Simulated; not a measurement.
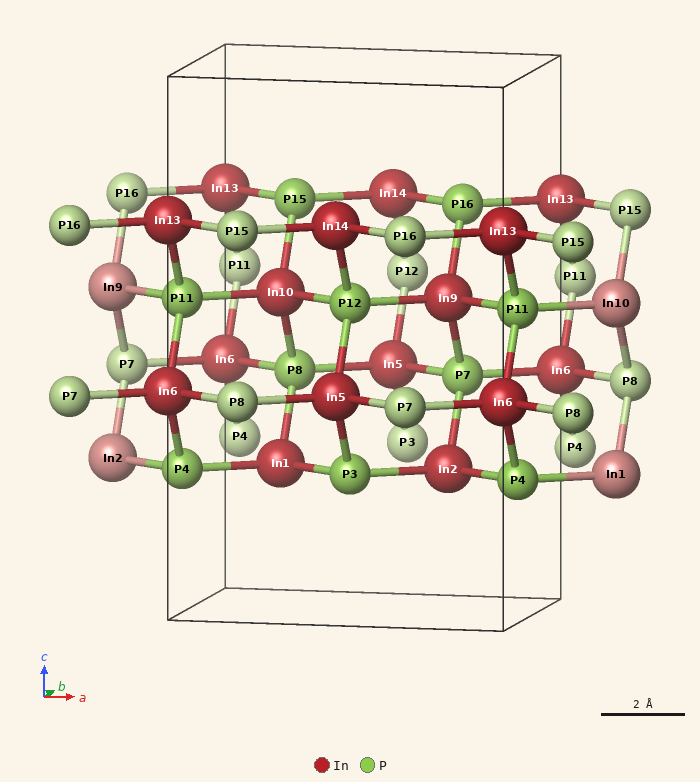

The input geometry (ball-and-stick view of the cell of the calculation, with the vacuum cut short, seen slightly off an axis; neighbours outside the cell are drawn fainter; atoms are numbered from 1 in the order of the input). An atom can appear more than once, as a periodic image.

# Run report: InP, geometry relaxation (part 1 of 3)

- system: InP (slab, 16 atoms in the cell)
- method: DFT PBE+D3(BJ), scalar-relativistic, plane waves, PAW, no spin polarisation

The structure derives from an entry of the Crystallography Open Database. The input holds or restrains some coordinates. It belongs to a series of runs on one base structure; here: clean slab, lower planes held. Figures and captions count atoms from 1; the log counts them from 0 in places.

### Input file
```yaml
crystal:
  lattice:
    - [8.3347933365, 0.0, 0.0]
    - [0.0, 5.893588888, 0.0]
    - [0.0, 0.0, 22.2510950024]
  atoms:
    - { symbol: In, position: [0.25, 0.5, 0.3595328679] }
    - { symbol: In, position: [0.75, 0.5, 0.3595328679] }
    - { symbol: P, position: [0.5, 0.25, 0.3595328679] }
    - { symbol: P, position: [0.0, 0.25, 0.3595328679] }
    - { symbol: In, position: [0.5, 0.0, 0.4531776226] }
    - { symbol: In, position: [0.0, 0.0, 0.4531776226] }
    - { symbol: P, position: [0.75, 0.75, 0.4531776226] }
    - { symbol: P, position: [0.25, 0.75, 0.4531776226] }
    - { symbol: In, position: [0.75, 0.5, 0.5468223774] }
    - { symbol: In, position: [0.25, 0.5, 0.5468223774] }
    - { symbol: P, position: [0.0, 0.25, 0.5468223774] }
    - { symbol: P, position: [0.5, 0.25, 0.5468223774] }
    - { symbol: In, position: [0.0, 0.0, 0.6404671321] }
    - { symbol: In, position: [0.5, 0.0, 0.6404671321] }
    - { symbol: P, position: [0.25, 0.75, 0.6404671321] }
    - { symbol: P, position: [0.75, 0.75, 0.6404671321] }
basis:
  ecutwfc: 420
kpoints:
  mp_grid: { grid: [2, 3, 1] }
hamiltonian:
  xc: pbe
  dispersion: d3bj
scf:
  occupations: { method: gaussian, width: 0.05 }
output:
  forces: true
  eigenvalues: true
  write_density: true
  write_potential: true
  elf: true
  volumetric_format: npy
relax:
  adjacent_minimum: "off"
  f_tol: 0.03
  max_steps: 70
  constraints: [{ sites: [0, 1, 2, 3, 4, 5, 6, 7] }]
efield:
  axis: 3
  dipole_correction: true
  ramp_width: 0.04
```

Hardware: 4 threads of Arm Neoverse V2, 24 GiB of memory available, shared host.

Command:
```bash
dft run input.yaml --threads 4 --pin off --max-ram 10240MiB --backend cpu --events-out ev --progress --plain --runs-dir out
```

### The program's output
```
Engine: dft, aarch64-unknown-linux-gnu
Pseudopotentials: kind: paw
Pseudopotential: In, paw, valence charge 13, recommended cutoff 420 eV (normal), In.paw
Pseudopotential: P, paw, valence charge 5, recommended cutoff 420 eV (normal), P.paw
Functional definition: PBE
  parameter kappa = 0.804
  parameter beta = 0.06672455060314922
  exchange = pbe_x(kappa = kappa, mu = beta*pi^2/3)
  correlation = pbe_c(beta = beta)
Crystal: 16 atoms, lattice volume = 1093.015 Å³
Basis set: ecut = 420 eV, 21355 PW (Γ), exchange–correlation on 120×80×300 points (8 copies of the dense FFT grid, shifted against one another)
Bands: 88, of which v1, the nominal top of the filled ones, is band 72 counted from 1 (71 counted from 0)
Symmetry: 4 space group operations
k-points: 4 of 6 (time reversal used)
Non-local potential: In, projectors of the file, l = 0: 2, l = 1: 2, l = 2: 2, l = 3: 2
Non-local potential: P, projectors of the file, l = 0: 2, l = 1: 2, l = 2: 2
PAW form: soft (Blöchl's): semilocal exchange-correlation on the pseudo side does not see the compensation charge
PAW one-centre angular grid: In, 590 points (default); XC on 64 Gauss nodes
PAW one-centre angular grid: P, 110 points (default); XC on 64 Gauss nodes
Initial density: superposition of atomic densities (neutral atoms: chi_scale 0, normalization atom), corrected by the library's trained network
Initial wavefunctions: pseudopotential atomic-orbital guess
Functional: x = pbe(κ = 0.804, μ = 0.2195149727645171), c = pbe(β = 0.06672455060314922)
SCF iter   1: F=—  HF=-50829.639978 eV  |F-HF|=—  |Δ(HF+E_count)|=         —  Δρ=1.25e-3  dr2=5.78e-2  ethr=1.77e-3  p=0.000 e·Å  D=7.26e-14 V/Å  ΔV_dip=-0.00 eV  dr2_dipole=3.63e-8  V_vac-E_F(+/−)=4.43/4.43 eV  ⟨swp⟩=8.5  Hψ=1567  notcnv=0  defer=15
efield: sawtooth ramp at fractional position 0.9800 (placed from the atoms, in the widest stretch of the axis that holds none; the zero of the levels goes with the place), width 0.0400; the density the first Hamiltonian is built on has a dipole p = 0.000 e·Å; the dipole correction subtracts the counter field D = 7.26e-14 V/Å, which shifts the + side's vacuum level by -0.00 eV against the − side's; the planar-averaged density in the ramp window peaks in size at 3.9e-6 e/Å³
preconditioner: auto → Resta (q_TF=auto, 1.946 Å⁻¹)  ε∞=2.1  [insulator: Δε(μ)=0.582 eV  Ē_g=12.679 eV  σ=0.050 eV  W_gap=1.00  n_scr=142 (ndim 8)  ℏωp=13.5 eV  f_vac=0.562  D(μ)=0.00/eV (n_scr^D=0)  ε∞_Penn≈2.1  vacuum switching on, ρ_ref=1.2e-2 e/Å³]
SCF iter   2: F=—  HF=-50829.636977 eV  |F-HF|=—  |Δ(HF+E_count)|=   3.00e-3  Δρ=8.48e-4  dr2=2.75e-2  ethr=4.01e-5  p=0.000 e·Å  D=2.54e-5 V/Å  ΔV_dip=-0.00 eV  dr2_dipole=7.86e-7  V_vac-E_F(+/−)=4.48/4.48 eV  ⟨swp⟩=3.0  Hψ=725  notcnv=0  defer=48
SCF iter   3: F=—  HF=-50829.633885 eV  |F-HF|=—  |Δ(HF+E_count)|=   3.09e-3  Δρ=4.24e-4  dr2=2.29e-3  ethr=1.91e-5  p=-0.000 e·Å  D=-5.09e-5 V/Å  ΔV_dip=0.00 eV  dr2_dipole=2.01e-6  V_vac-E_F(+/−)=4.43/4.43 eV  ⟨swp⟩=2.0  Hψ=375  notcnv=0  defer=48
SCF iter   4: F=—  HF=-50829.635099 eV  |F-HF|=—  |Δ(HF+E_count)|=   1.21e-3  Δρ=1.38e-4  dr2=7.42e-4  ethr=1.59e-6  p=0.002 e·Å  D=3.89e-4 V/Å  ΔV_dip=-0.01 eV  dr2_dipole=1.29e-4  V_vac-E_F(+/−)=4.42/4.43 eV  ⟨swp⟩=2.0  Hψ=432  notcnv=0  defer=48
SCF iter   5: F=—  HF=-50829.635222 eV  |F-HF|=—  |Δ(HF+E_count)|=   1.22e-4  Δρ=9.08e-5  dr2=1.34e-3  ethr=5.15e-7  p=-0.005 e·Å  D=-8.76e-4 V/Å  ΔV_dip=0.02 eV  dr2_dipole=6.60e-4  V_vac-E_F(+/−)=4.43/4.41 eV  ⟨swp⟩=2.0  Hψ=386  notcnv=0  defer=48  recentre
SCF iter   6: F=—  HF=-50829.635113 eV  |F-HF|=—  |Δ(HF+E_count)|=   1.09e-4  Δρ=6.04e-5  dr2=1.40e-4  ethr=5.15e-7  p=0.001 e·Å  D=2.11e-4 V/Å  ΔV_dip=-0.00 eV  dr2_dipole=3.63e-5  V_vac-E_F(+/−)=4.42/4.42 eV  ⟨swp⟩=2.0  Hψ=365  notcnv=0  defer=48
SCF iter   7: F=-50829.635128 eV  HF=-50829.635129 eV  |F-HF|=3.69e-7  |Δ(HF+E_count)|=   1.61e-5  Δρ=1.68e-5  dr2=7.86e-6  ethr=1.56e-8  p=0.000 e·Å  D=2.10e-5 V/Å  ΔV_dip=-0.00 eV  dr2_dipole=5.76e-7  V_vac-E_F(+/−)=4.42/4.42 eV  ⟨swp⟩=22.0  Hψ=4156  notcnv=0
SCF 1 converged in 7 iterations: F = -50829.635128 eV  dr2 = 7.86e-6
  greatest PAW one-centre occupation: 0.982 electrons in one spin orbital (limit 2), on the In atom at site 1 (counted from 0), in its partial waves of l = 2
relax step   1: F+E_penalty+E_count = -50829.63512845 eV  Δ(F+E_penalty+E_count) = +0.000e0 eV  max|allowed force component| = 1.003e0 eV/Å  Δτ_max = 0.0000 Å  (7 SCF iters, dr2 threshold 2.25e-5 eV, accepted)
Initial density: handed on by an earlier stage of this run
Initial wavefunctions: those handed on with the density
iter 1 solved again at ethr=6.85e-5 eV; its pass at ethr=3.10e-3 eV (dr2=9.86e-2 eV) is discarded
SCF iter   1: F=—  HF=-50830.342220 eV  |F-HF|=—  |Δ(HF+E_count)|=         —  Δρ=3.44e-3  dr2=9.91e-2  ethr=6.85e-5  p=0.000 e·Å  D=2.10e-5 V/Å  ΔV_dip=-0.00 eV  dr2_dipole=4.90e-4  V_vac-E_F(+/−)=4.39/4.39 eV  ⟨swp⟩=2.0  Hψ=1384  notcnv=0  defer=46
efield: sawtooth ramp at fractional position 0.9800 (handed on by an earlier solve), width 0.0400; the density the first Hamiltonian is built on has a dipole p = 0.000 e·Å; the dipole correction subtracts the counter field D = 2.10e-5 V/Å, which shifts the + side's vacuum level by -0.00 eV against the − side's; the planar-averaged density in the ramp window peaks in size at 1.9e-7 e/Å³
preconditioner: auto → Resta (q_TF=auto, 1.946 Å⁻¹)  ε∞=2.1  [insulator: Δε(μ)=0.711 eV  Ē_g=12.709 eV  σ=0.050 eV  W_gap=1.00  n_scr=142 (ndim 8)  ℏωp=13.5 eV  f_vac=0.567  D(μ)=0.00/eV (n_scr^D=0)  ε∞_Penn≈2.1  vacuum switching on, ρ_ref=1.2e-2 e/Å³]
SCF iter   2: F=—  HF=-50830.318410 eV  |F-HF|=—  |Δ(HF+E_count)|=   2.38e-2  Δρ=1.58e-3  dr2=1.93e-2  ethr=6.85e-5  p=-0.024 e·Å  D=-4.00e-3 V/Å  ΔV_dip=0.09 eV  dr2_dipole=8.68e-4  V_vac-E_F(+/−)=4.50/4.41 eV  ⟨swp⟩=2.0  Hψ=542  notcnv=0  defer=46
SCF iter   3: F=—  HF=-50830.318794 eV  |F-HF|=—  |Δ(HF+E_count)|=   3.85e-4  Δρ=5.67e-4  dr2=3.45e-2  ethr=1.34e-5  p=-0.073 e·Å  D=-1.21e-2 V/Å  ΔV_dip=0.27 eV  dr2_dipole=1.28e-2  V_vac-E_F(+/−)=4.61/4.34 eV  ⟨swp⟩=2.5  Hψ=611  notcnv=0  defer=46
SCF iter   4: F=—  HF=-50830.317165 eV  |F-HF|=—  |Δ(HF+E_count)|=   1.63e-3  Δρ=3.65e-4  dr2=2.08e-2  ethr=1.34e-5  p=-0.020 e·Å  D=-3.33e-3 V/Å  ΔV_dip=0.07 eV  dr2_dipole=1.10e-2  V_vac-E_F(+/−)=4.52/4.45 eV  ⟨swp⟩=2.0  Hψ=402  notcnv=0  defer=48
SCF iter   5: F=—  HF=-50830.315080 eV  |F-HF|=—  |Δ(HF+E_count)|=   2.08e-3  Δρ=1.45e-4  dr2=1.86e-3  ethr=1.34e-5  p=-0.041 e·Å  D=-6.86e-3 V/Å  ΔV_dip=0.15 eV  dr2_dipole=8.04e-4  V_vac-E_F(+/−)=4.58/4.42 eV  ⟨swp⟩=1.0  Hψ=394  notcnv=0  defer=48
SCF iter   6: F=—  HF=-50830.314908 eV  |F-HF|=—  |Δ(HF+E_count)|=   1.72e-4  Δρ=5.32e-5  dr2=9.50e-5  ethr=1.29e-6  p=-0.048 e·Å  D=-7.93e-3 V/Å  ΔV_dip=0.18 eV  dr2_dipole=3.40e-5  V_vac-E_F(+/−)=4.59/4.41 eV  ⟨swp⟩=2.0  Hψ=364  notcnv=0  defer=48
SCF iter   7: F=-50830.314910 eV  HF=-50830.314913 eV  |F-HF|=2.94e-6  |Δ(HF+E_count)|=   4.74e-6  Δρ=1.97e-5  dr2=8.29e-6  ethr=4.37e-8  p=-0.049 e·Å  D=-8.17e-3 V/Å  ΔV_dip=0.18 eV  dr2_dipole=1.45e-6  V_vac-E_F(+/−)=4.59/4.41 eV  ⟨swp⟩=25.5  Hψ=4305  notcnv=0
SCF 2 converged in 7 iterations: F = -50830.314910 eV  dr2 = 8.29e-6
relax step   2: F+E_penalty+E_count = -50830.31491024 eV  Δ(F+E_penalty+E_count) = -6.798e-1 eV  max|allowed force component| = 6.442e-1 eV/Å  Δτ_max = 0.1949 Å  (7 SCF iters, dr2 threshold 6.29e-5 eV, accepted)
SCF iter   1: F=—  HF=-50830.604644 eV  |F-HF|=—  |Δ(HF+E_count)|=         —  Δρ=3.23e-3  dr2=7.89e-2  ethr=5.26e-4  p=-0.049 e·Å  D=-8.17e-3 V/Å  ΔV_dip=0.18 eV  dr2_dipole=1.39e-3  V_vac-E_F(+/−)=4.56/4.38 eV  ⟨swp⟩=5.8  Hψ=1075  notcnv=0  defer=45
efield: sawtooth ramp at fractional position 0.9800 (handed on by an earlier solve), width 0.0400; the density the first Hamiltonian is built on has a dipole p = -0.049 e·Å; the dipole correction subtracts the counter field D = -8.17e-3 V/Å, which shifts the + side's vacuum level by +0.18 eV against the − side's; the planar-averaged density in the ramp window peaks in size at 9.8e-8 e/Å³
preconditioner: auto → Resta (q_TF=auto, 1.946 Å⁻¹)  ε∞=2.1  [insulator: Δε(μ)=0.731 eV  Ē_g=12.718 eV  σ=0.050 eV  W_gap=1.00  n_scr=142 (ndim 8)  ℏωp=13.5 eV  f_vac=0.569  D(μ)=0.00/eV (n_scr^D=0)  ε∞_Penn≈2.1  vacuum switching on, ρ_ref=1.2e-2 e/Å³]
SCF iter   2: F=—  HF=-50830.590608 eV  |F-HF|=—  |Δ(HF+E_count)|=   1.40e-2  Δρ=1.45e-3  dr2=4.52e-2  ethr=5.48e-5  p=-0.020 e·Å  D=-3.30e-3 V/Å  ΔV_dip=0.07 eV  dr2_dipole=1.89e-2  V_vac-E_F(+/−)=4.53/4.45 eV  ⟨swp⟩=2.2  Hψ=716  notcnv=0  defer=45
SCF iter   3: F=—  HF=-50830.602320 eV  |F-HF|=—  |Δ(HF+E_count)|=   1.17e-2  Δρ=1.06e-3  dr2=1.50e-1  ethr=3.14e-5  p=-0.144 e·Å  D=-2.38e-2 V/Å  ΔV_dip=0.53 eV  dr2_dipole=7.28e-2  V_vac-E_F(+/−)=4.81/4.28 eV  ⟨swp⟩=2.8  Hψ=418  notcnv=0  defer=45  recentre
SCF iter   4: F=—  HF=-50830.584900 eV  |F-HF|=—  |Δ(HF+E_count)|=   1.74e-2  Δρ=2.70e-4  dr2=1.30e-3  ethr=3.14e-5  p=-0.070 e·Å  D=-1.15e-2 V/Å  ΔV_dip=0.26 eV  dr2_dipole=2.94e-4  V_vac-E_F(+/−)=4.67/4.42 eV  ⟨swp⟩=2.0  Hψ=427  notcnv=0  defer=45
SCF iter   5: F=—  HF=-50830.584862 eV  |F-HF|=—  |Δ(HF+E_count)|=   3.76e-5  Δρ=9.55e-5  dr2=1.44e-4  ethr=9.01e-7  p=-0.077 e·Å  D=-1.28e-2 V/Å  ΔV_dip=0.28 eV  dr2_dipole=7.69e-7  V_vac-E_F(+/−)=4.69/4.41 eV  ⟨swp⟩=2.2  Hψ=507  notcnv=0  defer=45
SCF iter   6: F=—  HF=-50830.584894 eV  |F-HF|=—  |Δ(HF+E_count)|=   3.15e-5  Δρ=4.22e-5  dr2=3.37e-5  ethr=9.98e-8  p=-0.077 e·Å  D=-1.28e-2 V/Å  ΔV_dip=0.28 eV  dr2_dipole=1.58e-7  V_vac-E_F(+/−)=4.70/4.41 eV  ⟨swp⟩=2.2  Hψ=538  notcnv=0  defer=45
SCF iter   7: F=-50830.584899 eV  HF=-50830.584901 eV  |F-HF|=1.79e-6  |Δ(HF+E_count)|=   7.33e-6  Δρ=1.75e-5  dr2=6.02e-6  ethr=1.80e-8  p=-0.077 e·Å  D=-1.28e-2 V/Å  ΔV_dip=0.28 eV  dr2_dipole=1.02e-8  V_vac-E_F(+/−)=4.70/4.41 eV  ⟨swp⟩=25.5  Hψ=4292  notcnv=0
SCF 3 converged in 7 iterations: F = -50830.584899 eV  dr2 = 6.02e-6
relax step   3: F+E_penalty+E_count = -50830.58489915 eV  Δ(F+E_penalty+E_count) = -2.700e-1 eV  max|allowed force component| = 1.817e-1 eV/Å  Δτ_max = 0.1948 Å  (7 SCF iters, dr2 threshold 2.59e-5 eV, accepted)
```
